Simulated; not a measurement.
# Calculations on C

### Relaxation

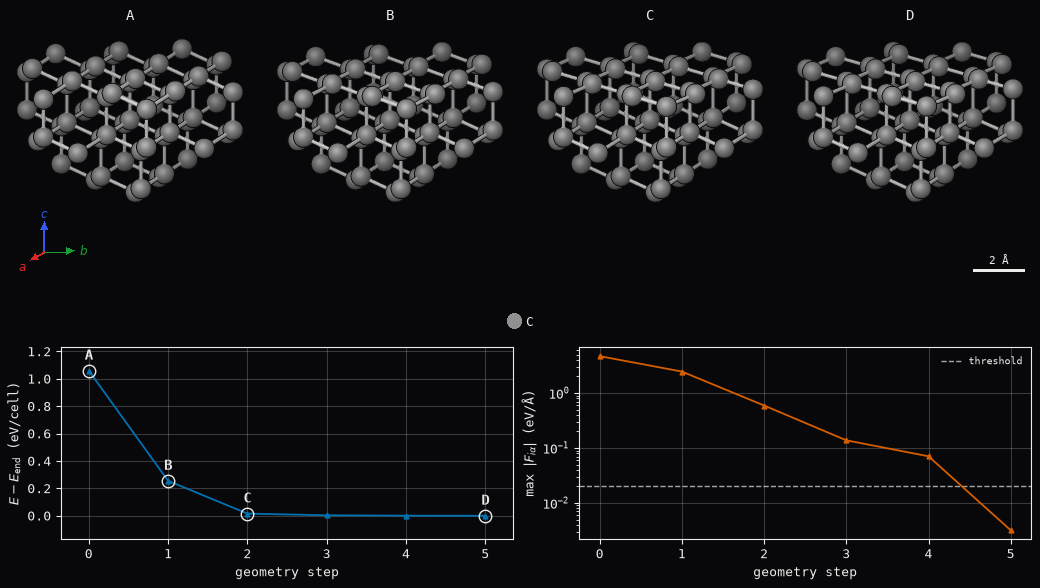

Frames of a relaxation of a slab of composition C (cut from the Fd-3m phase), marked on the history of the run. Style: ball-and-stick. Shown: the atoms within 5.0 Å of the atom that moves most (axes of the 2 × 3 repeat of the cell, outlined in the plane, without the vacuum), slightly off an axis.

Case: (1 1 1) slab, atoms relaxed. The slab is the (1 1 1) face of C.

The calculation used DFT PBE, scalar-relativistic, plane waves, PAW. Settings: plane-wave cutoff 420 eV; k-point mesh 12 × 12 × 1; occupations gaussian; smearing width 0.05 eV; no spin polarisation; dipole correction; atoms relaxed in a fixed cell; force threshold 0.02 eV/Å; at most 60 steps.

Question: What happens along the run?

Answer: Over 5 geometry steps the energy falls by 1.060 eV per cell of the calculation. The largest force component goes from 4.7 to 0.0032 eV/Å. The largest moves relative to the structure's centre, 0.13 Å, are those of C atoms. The cell stays as it was. Near-neighbour distances that change, for instance: C–C 1.546 → 1.688 Å, C–C 1.546 → 1.482 Å, C–C 1.546 → 1.562 Å, C–C 1.546 → 1.537 Å. Bond angles that change, for instance: C–C–C 109.5° → 100.3°, C–C–C 109.5° → 116.9°. The run took 78 s on 1 thread of Intel(R) Xeon(R) Platinum 8375C CPU @ 2.90GHz (Ice Lake), on a shared host, peak memory 0.49 GiB. From step 0 to 1: C atoms move most (0.12 Å), energy −0.805 eV per cell of the calculation. From step 1 to 2: C atoms move most (0.10 Å), energy −0.239 eV per cell of the calculation. From step 2 to 5: C atoms move most (0.02 Å), energy −15.8 meV per cell of the calculation.

```json
{"step": "0", "E − E(0), meV/atom": "0.00", "largest force component, eV/Å": "4.6829"}
{"step": "1", "E − E(0), meV/atom": "-67.06", "largest force component, eV/Å": "2.4558"}
{"step": "2", "E − E(0), meV/atom": "-86.99", "largest force component, eV/Å": "0.5924"}
{"step": "3", "E − E(0), meV/atom": "-88.02", "largest force component, eV/Å": "0.1379"}
{"step": "4", "E − E(0), meV/atom": "-88.25", "largest force component, eV/Å": "0.0707"}
{"step": "5", "E − E(0), meV/atom": "-88.30", "largest force component, eV/Å": "0.0032"}
```

### Relaxation

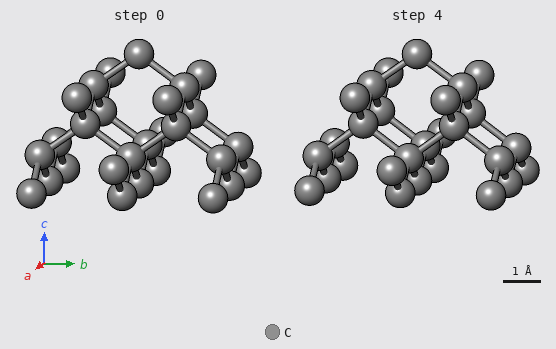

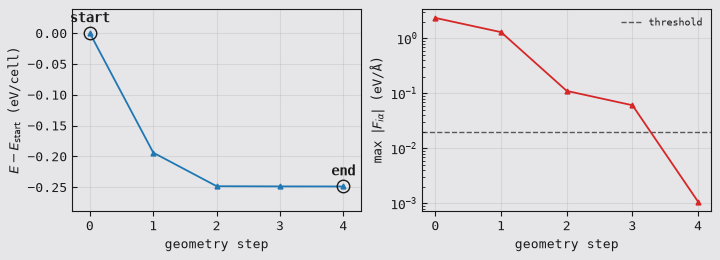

First and last geometry of a relaxation of a slab of composition C (cut from the Fd-3m phase), with the history of the run. The picture is a ball-and-stick view of the atoms within 4.2 Å of the atom that moves most (axes of the 3 × 3 repeat of the cell, outlined in the plane, without the vacuum), seen slightly off an axis.

Case: (1 0 0) slab, atoms relaxed. The slab is the (1 0 0) face of C.

Method: DFT PBE, scalar-relativistic, plane waves, PAW.

The input:
```yaml
crystal:
  lattice:
    - [2.5254142366, 0.0, 0.0]
    - [0.0, 2.5254142366, 0.0]
    - [0.0, 0.0, 25.714425192]
  atoms:
    - { symbol: C, position: [0.0, 0.0, 0.2916650846] }
    - { symbol: C, position: [0.5, 0.0, 0.3263875705] }
    - { symbol: C, position: [0.5, 0.5, 0.3611100564] }
    - { symbol: C, position: [0.0, 0.5, 0.3958325423] }
    - { symbol: C, position: [0.0, 0.0, 0.4305550282] }
    - { symbol: C, position: [0.5, 0.0, 0.4652775141] }
    - { symbol: C, position: [0.5, 0.5, 0.5] }
    - { symbol: C, position: [0.0, 0.5, 0.5347224859] }
    - { symbol: C, position: [0.0, 0.0, 0.5694449718] }
    - { symbol: C, position: [0.5, 0.0, 0.6041674577] }
    - { symbol: C, position: [0.5, 0.5, 0.6388899436] }
    - { symbol: C, position: [0.0, 0.5, 0.6736124295] }
    - { symbol: C, position: [0.0, 0.0, 0.7083349154] }
basis:
  ecutwfc: 420
kpoints:
  mp_grid: { grid: [10, 10, 1] }
hamiltonian:
  xc: pbe
scf:
  occupations: { method: gaussian, width: 0.05 }
output:
  forces: true
  eigenvalues: true
  write_density: true
  write_potential: true
  elf: true
  volumetric_format: npy
relax:
  adjacent_minimum: "off"
  f_tol: 0.02
  max_steps: 60
efield:
  axis: 3
  dipole_correction: true
  ramp_width: 0.04
```

Launched with:
```bash
dft run input.yaml --threads 1 --pin off --max-ram 2560MiB --backend cpu --events-out ev --progress --plain --runs-dir out
```

**What do the curves and the structures tell?**

It converged. The largest moves, 0.080 Å, are those of C1 and C13. C1 goes along the normal (+c). The cell stays as it was. Near-neighbour distances that change, for instance: C1–C2 1.546 → 1.488 Å, C2–C3 1.546 → 1.567 Å, C3–C4 1.546 → 1.540 Å. Bond angles that change, for instance: C2–C1–C2 109.5° → 116.2°, C2–C3–C2 109.5° → 107.4°. Over 4 geometry steps the energy falls by 0.249 eV per cell of the calculation. Largest force component: 2.4 eV/Å at the start, 0.0011 eV/Å at the end.

### A change

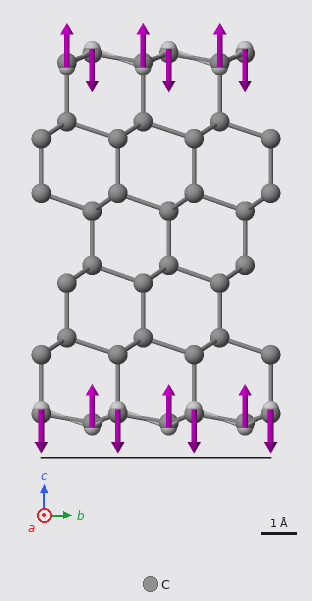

A (1 1 1) slab of C as cut from the relaxed bulk, drawn pale, and a changed version of it, drawn solid. The purple arrows show how the atoms are displaced, magnified 10 times. Style: ball-and-stick. Shown: the 2 × 3 repeat of the cell, outlined in the plane, without the vacuum, along the a axis.

The calculation used DFT PBE, scalar-relativistic, plane waves, PAW. Set-up: plane-wave cutoff 420 eV; occupations gaussian; no spin polarisation. The k-mesh is chosen for each cell (12×12×12, 12×12×1). Smearing widths differ between the runs.

Describe the change and its computed effect.

Answer. The atoms of the slab are relaxed at the bulk's in-plane cell. The surface energy (mean of the two faces) falls from 7.22 to 5.67 J/m². The top spacing, between the C and C planes, goes from 0.52 to 0.26 Å (−48.6 %), the bottom one (C to C) from 0.52 to 0.26 Å (−48.6 %). The cell stays as it was. The largest moves relative to the structure's centre, 0.13 Å, are those of C atoms. Near-neighbour distances before and after: C–C 1.546 → 1.482 to 1.688 Å.
